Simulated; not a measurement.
A periodic structure is given below.

```
K Pt Cl
1.0
    10.08675    0.00000    0.00000
     0.00000   10.08675    0.00000
     0.00000    0.00000    4.25801
K Pt Cl
4 2 8
Cartesian
  7.5651 2.5217 2.1290
  2.5217 2.5217 2.1290
  2.5217 7.5651 2.1290
  7.5651 7.5651 2.1290
  0.0000 0.0000 0.0000
  5.0434 5.0434 0.0000
  0.0000 2.3256 0.0000
  2.7177 5.0434 0.1500
  0.0000 7.7611 0.0000
  7.3690 5.0434 4.1080
  5.0434 7.3690 0.0000
  7.7611 0.0000 0.1500
  5.0434 2.7177 0.0000
  2.3256 0.0000 4.1080
```

Q: Describe what this structure looks like.

A: Formula: K2PtCl4. Space group: C2/m (No. 12). Lattice: base-centred monoclinic. Atoms per cell: 14 (4 K, 2 Pt, 8 Cl). The polyhedra are PtCl4 squares; they share no atoms with one another. Each K has eight Cl in a distorted cubic arrangement at 3.21 to 3.40 Å. Each Pt is bonded to four Cl in a square planar arrangement at 2.33 Å. Cl bonds to four K and one Pt in a distorted square pyramidal arrangement (3.21 to 3.40 Å to K, 2.33 Å to Pt). With all bonds counted the structure is a three-dimensional framework. Leaving out the bonds to K, what remains is separate PtCl4 groups.

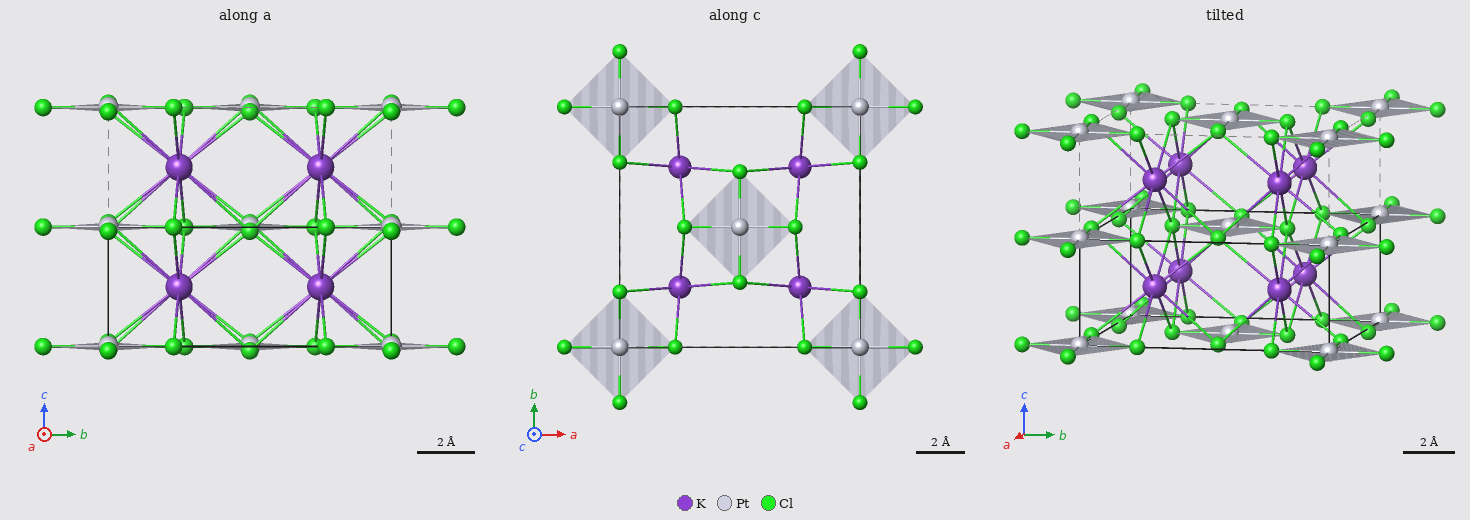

Shown here is a polyhedral view of the crystal, taken along the a axis, along the c axis and slightly off an axis. One conventional unit cell is drawn solid; the view covers 1×1×2 cells. Some neighbours outside the box are added.

The structure was taken from a structure as deposited in the Crystallography Open Database. The cell was then strained or its atoms displaced on purpose. It went into a calculation with the program.

Timing: the PBE single point behind this (7 atoms in its input) took 5 s of wall time on 2 threads of Intel Xeon 6975P-C (Granite Rapids), with a peak memory of 0.61 GiB. Launch command: `dft run input.yaml --threads 2 --pin off --max-ram 5120MiB --backend cpu --events-out ev --progress --plain --runs-dir out`. The host was shared with other jobs. The program was a development build.
